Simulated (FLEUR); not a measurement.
**V: 5 runs along one coordinate**

System: V (Im-3m, 1 atom in the cell).
Method: Kohn-Sham DFT of a periodic cell, PBEsol, all-electron, spin-polarised (FLEUR MaX-R8.1 (later development tree)).

The 5 runs differ only in the geometry, by an even scaling of the cell at fixed fractional positions. The structure derives from an entry of the Crystallography Open Database.

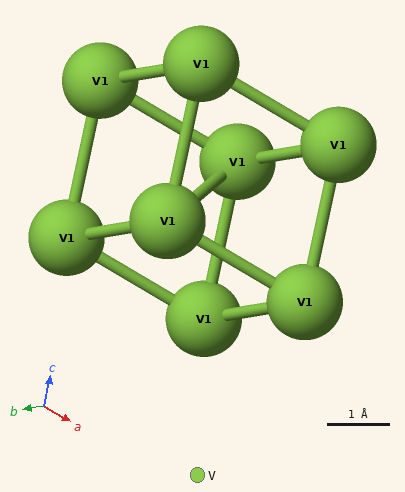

Figure 1. The structure of run 3 (ball-and-stick view of the cell of the calculation, seen at an oblique angle; atoms are numbered from 1 in the order of the input).

**Input of run 3**
```
<?xml version="1.0" encoding="UTF-8" standalone="no"?>
<fleurInput fleurInputVersion="0.39">
   <comment>
      V                                                                                                   
   </comment>
   <calculationSetup>
      <cutoffs Kmax="4.36" Gmax="13.5" GmaxXC="13.5" numbands="0"/>
      <scfLoop itmax="60" minDistance="0.00001" maxIterBroyd="15" imix="Anderson" alpha="0.05" precondParam="0.0" spinf="2.0" sdNocoIR="T"/>
      <coreElectrons ctail="T" frcor="F" kcrel="0" coretail_lmax="0"/>
      <xcFunctional name="PBEs" relativisticCorrections="F"/>
      <magnetism jspins="2"/>
      <soc l_soc="F" theta="0.0" phi="0.0" spav="F"/>
      <expertModes spex="0" secvar="F"/>
      <geometryOptimization l_f="F" forcealpha="1.0" forcemix="BFGS" epsdisp="0.00001" epsforce="0.00001"/>
      <ldaU l_linMix="F" mixParam="0.05" spinf="1.0"/>
   </calculationSetup>
   <cell>
      <bzIntegration valenceElectrons="13.0" mode="hist" fermiSmearingEnergy="0.00183747">
         <kPointListSelection listName="default-1"/>
         <!-- k-points included here -->
         <xi:include xmlns:xi="http://www.w3.org/2001/XInclude" href="kpts.xml"> </xi:include>
      </bzIntegration>
      <!-- symmetry operations included here -->
      <xi:include xmlns:xi="http://www.w3.org/2001/XInclude" href="sym.xml"> </xi:include>
      <bulkLattice scale="1.0000000000">
         <bravaisMatrix>
            <row-1>   -2.8617067567880099     2.8617067567880099     2.8617067567880099</row-1>
            <row-2>    2.8617067567880099    -2.8617067567880099     2.8617067567880099</row-2>
            <row-3>    2.8617067567880099     2.8617067567880099    -2.8617067567880099</row-3>
         </bravaisMatrix>
      </bulkLattice>
   </cell>
   <atomSpecies>
      <species name="Vanadium (2.000" element="V" atomicNumber="23">
         <mtSphere radius="2.25" gridPoints="761" logIncrement="0.016"/>
         <atomicCutoffs lmax="9" lnonsphr="7"/>
         <electronConfig flipSpins="F">
            <coreConfig>(1s1/2) (2s1/2) (2p1/2) (2p3/2)</coreConfig>
            <valenceConfig>(3s1/2) (3p1/2) (3p3/2) (4s1/2) (3d3/2) (3d5/2)</valenceConfig>
            <stateOccupation state="(3d3/2)" spinUp="0.7" spinDown="0.5"/>
            <stateOccupation state="(3d5/2)" spinUp="1.8" spinDown="0.0"/>
         </electronConfig>
         <energyParameters s="4" p="4" d="3" f="4"/>
         <lo type="SCLO" l="0" n="3" eDeriv="0"/>
         <lo type="SCLO" l="1" n="3" eDeriv="0"/>
         <lo type="SCLO" l="1" n="3" eDeriv="1"/>
         <lo type="SCLO" l="2" n="3" eDeriv="2"/>
         <lo type="SCLO" l="3" n="4" eDeriv="2"/>
      </species>
   </atomSpecies>
   <atomGroups>
      <atomGroup species="Vanadium (2.000">
         <relPos label="                   1">.0000000000 .0000000000 .0000000000</relPos>
         <force calculate="T" relaxXYZ="TTT"/>
      </atomGroup>
   </atomGroups>
   <output dos="F" band="F" slice="F">
      <checks vchk="F" cdinf="F"/>
      <bandDOS minEnergy="-.5*Htr" maxEnergy="0.5*Htr" sigma="0.015" storeEVData="T"/>
      <vacuumDOS vacdos="F" integ="F" star="F" nstars="0" locx1="0.0" locy1="0.0" locx2="0.0" locy2="0.0" nstm="0" tworkf="0.0"/>
      <unfoldingBand unfoldBand="F" supercellX="1" supercellY="1" supercellZ="1"/>
      <plotting iplot="0" polar="F">
         <plot TwoD="T" vec1="  1.0  0.0  0.0" vec2="  0.0  1.0  0.0" vec3="  0.0  0.0  1.0" zero="  0.0  0.0  0.0" file="plot"/>
      </plotting>
      <chargeDensitySlicing numkpt="0" minEigenval="0.0" maxEigenval="0.0" nnne="0" pallst="F"/>
      <specialOutput eonly="F"/>
      <moessbauerParams electricFieldGradient="T" isomerShift="T" coreHyperfine="T" valenceHyperfine="T"/>
      <magneticCircularDichroism mcd="F" energyLo="-10.0" energyUp="0.0"/>
   </output>
  <!-- We include the file relax.xml here to enable relaxations (see documentation) -->
  <xi:include xmlns:xi="http://www.w3.org/2001/XInclude" href="relax.xml"> <xi:fallback/> </xi:include>
</fleurInput>
```

Command:
```bash
inpgen -f crystal.txt -profile fastHighL; fleur_MPI
```

Lattice vectors (Å) and fractional positions of run 3:
```
  -1.514350    1.514350    1.514350
   1.514350   -1.514350    1.514350
   1.514350    1.514350   -1.514350
V   0.000000  0.000000  0.000000
```

Run 2 has the same physical settings and fractional positions; its lattice vectors (Å) are:
```
  -1.493883    1.493883    1.493883
   1.493883   -1.493883    1.493883
   1.493883    1.493883   -1.493883
```

**Results, with one run withheld**

| run | volume per atom (Å³) | free energy per atom, from the lowest run given (meV) |
| --- | --- | --- |
| 1 | 13.058 | 0.00 |
| 2 | 13.336 | ? |
| 3 | 13.891 | 37.09 |
| 4 | 14.447 | 88.48 |
| 5 | 14.725 | 120.70 |

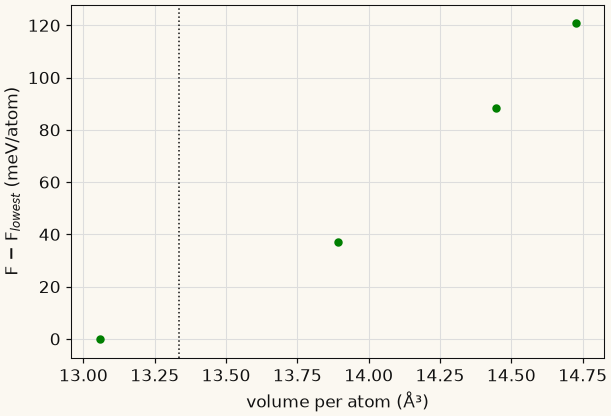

Figure 2. Free energy per atom of the runs given; the dotted line marks run 2.

Estimate the energy of run 2 from the others.

A quadratic polynomial in V^(−2/3) (the Birch–Murnaghan form), fitted to the 4 runs given, misses them by at most 0.03 meV per atom. With x = V^(−2/3) − 0.17211 Å⁻², it reads F = 46.105 − 10098 x + 5.4628e+05 x² (meV per atom). At run 2 it gives 6.25 meV per atom, and the run itself gives 6.27. The fit has no minimum inside this range.

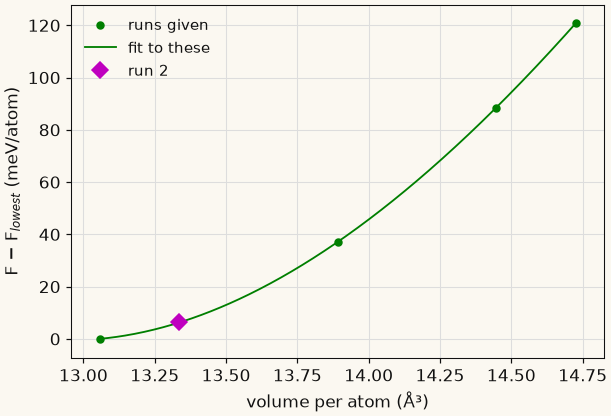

Figure 3. The fit and the withheld run.

**Output (run 2)**
```
Welcome to FLEUR        (www.flapw.de)
      MaX-Release 8.1          (www.max-centre.eu)

 ========== k-point set info ==========
 Selected k-point list: default-1
 k-point list type: mesh
 12 x 12 x 12
 Number of k points: 72

 ------------Calculation Setup---------------------------
 Number of MPI-tasks      :            1
 Number of PE/node        :            1
 Number of OMP-threads    :            1
 Most efficient MPI parallelization for:
           1           2           3           4           6           8           9          12          18          24          36          72
 Additional eigenvalue parallelization possible
 Number of basis functions:          175
 Approximate size of matrices (H+S) per k-point:         0.000 GB
 --------------------------------------------------------

 Iteration:     1   Distance:      29.37527347 me/bohr^3

 Iteration:     2   Distance:      28.03874790 me/bohr^3

 Iteration:     3   Distance:      13.38381543 me/bohr^3

 Iteration:     4   Distance:       4.18746647 me/bohr^3

 Iteration:     5   Distance:       2.71238682 me/bohr^3

 Iteration:     6   Distance:       4.27405530 me/bohr^3

 Iteration:     7   Distance:       1.98996937 me/bohr^3

 Iteration:     8   Distance:       2.49567975 me/bohr^3

 Iteration:     9   Distance:       1.33055685 me/bohr^3

 Iteration:    10   Distance:       1.32395601 me/bohr^3

 Iteration:    11   Distance:       0.18983364 me/bohr^3

 Iteration:    12   Distance:       0.12428351 me/bohr^3

 Iteration:    13   Distance:       0.18640272 me/bohr^3

 Iteration:    14   Distance:       0.05761086 me/bohr^3

 Iteration:    15   Distance:       0.06818243 me/bohr^3

 Iteration:    16   Distance:       0.06765838 me/bohr^3

 Iteration:    17   Distance:       0.06184043 me/bohr^3

 Iteration:    18   Distance:       0.04718310 me/bohr^3

 Iteration:    19   Distance:       0.02175950 me/bohr^3

 Iteration:    20   Distance:       0.02143809 me/bohr^3

 Iteration:    21   Distance:       0.00800637 me/bohr^3

 Iteration:    22   Distance:       0.00524000 me/bohr^3

 Iteration:    23   Distance:       0.00171104 me/bohr^3

 Iteration:    24   Distance:       0.00148658 me/bohr^3

 Iteration:    25   Distance:       0.00021243 me/bohr^3

 Iteration:    26   Distance:       0.00024940 me/bohr^3

 Iteration:    27   Distance:       0.00001921 me/bohr^3

 Iteration:    28   Distance:       0.00000706 me/bohr^3

 ********************************************************************
 Run finished successfully
 Stop message:
   all done
 ********************************************************************
```

Time and hardware: 5 timed runs behind this (PBEsol equation of state) took 29 to 33 s of wall time each (median 31 s), on one thread of Arm Neoverse V2. The hosts were shared with other jobs, which can slow a run.
